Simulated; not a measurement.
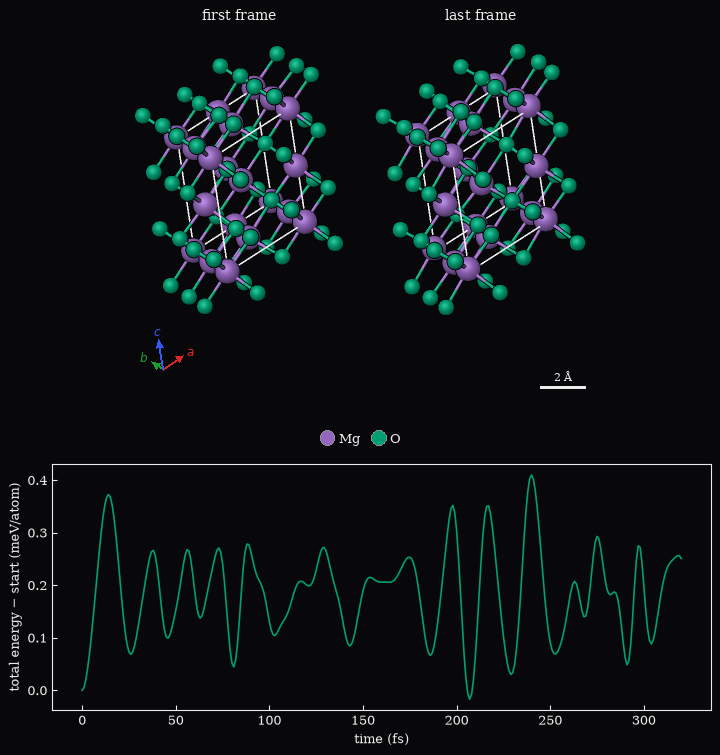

Molecular dynamics of a 16-atom cell of MgO, 320 fs long. It starts from the last geometry of an earlier run, with fresh velocities. Style: ball-and-stick. Shown: the reduced simulation cell, slightly off an axis. Bonds to atoms that aren't drawn are left out. Lengths and directions refer to the drawn axes.

Level of theory: DFT LDA, scalar-relativistic, plane waves, PAW. Settings: plane-wave cutoff 420 eV; k-point mesh 2 × 2 × 2; Fermi-Dirac smearing 0.05 eV; constant energy (NVE); velocities drawn for 1950 K; time step 1 fs.

Input file:
```yaml
crystal:
  lattice:
    - [0.0, 3.822, 3.822]
    - [3.822, 0.0, 3.822]
    - [3.822, 3.822, 0.0]
  atoms:
    - { symbol: Mg, position: [-0.00832192, 0.00653221, 0.00534034] }
    - { symbol: O, position: [0.25991229, 0.25698239, 0.21967185] }
    - { symbol: Mg, position: [-0.01512412, 0.01259379, 0.50320751] }
    - { symbol: O, position: [0.26298901, 0.25964524, 0.7407888] }
    - { symbol: Mg, position: [-0.00433893, 0.48243224, 0.00616166] }
    - { symbol: O, position: [0.23424028, 0.75548811, 0.24539783] }
    - { symbol: Mg, position: [0.02227514, 0.48035178, 0.49517636] }
    - { symbol: O, position: [0.23360776, 0.79874129, 0.74594331] }
    - { symbol: Mg, position: [0.51973749, -0.01356185, 0.00042981] }
    - { symbol: O, position: [0.72478328, 0.24698783, 0.27033372] }
    - { symbol: Mg, position: [0.51441461, -0.02419037, 0.50557098] }
    - { symbol: O, position: [0.76043916, 0.26876715, 0.74987548] }
    - { symbol: Mg, position: [0.4832304, 0.51855703, -0.00538051] }
    - { symbol: O, position: [0.74946613, 0.71785814, 0.26873065] }
    - { symbol: Mg, position: [0.49336546, 0.50372699, 0.49934258] }
    - { symbol: O, position: [0.76660455, 0.74651004, 0.74429661] }
basis:
  ecutwfc: 420.0
kpoints:
  mp_grid: { grid: [2, 2, 2] }
hamiltonian:
  xc: lda
scf:
  occupations: { method: fermi_dirac, width: 0.05 }
  lower_state_search: "off"
md:
  timestep: 1
  n_steps: 320
  ensemble: nve
  temperature: 1950.0
  initial_velocities: maxwell_boltzmann
  seed: 396980
```

Launched with:
```bash
dft run input.yaml --threads 1 --pin off --max-ram 3072MiB --backend cpu --events-out ev --progress --plain --runs-dir out
```

> Check the integration.

The total energy stays between −0.017 and 0.41 meV per atom of its start. A straight-line fit has a slope that amounts to +0.0022 meV per atom over 320 fs (under 0.1 % of the mean kinetic energy), and the ripple about it is 0.3 % of the kinetic energy's fluctuation. With a drift under 2 % and a ripple under 7 %, the integration is accurate. Over the second half the temperature averages 1381 K (spread ±229 K). The potential energy in the second half lies on average 69.2 meV per atom above the first frame.

Cost: 18 min on 1 thread of Arm Neoverse N1 (shared host), peak memory 0.39 GiB.
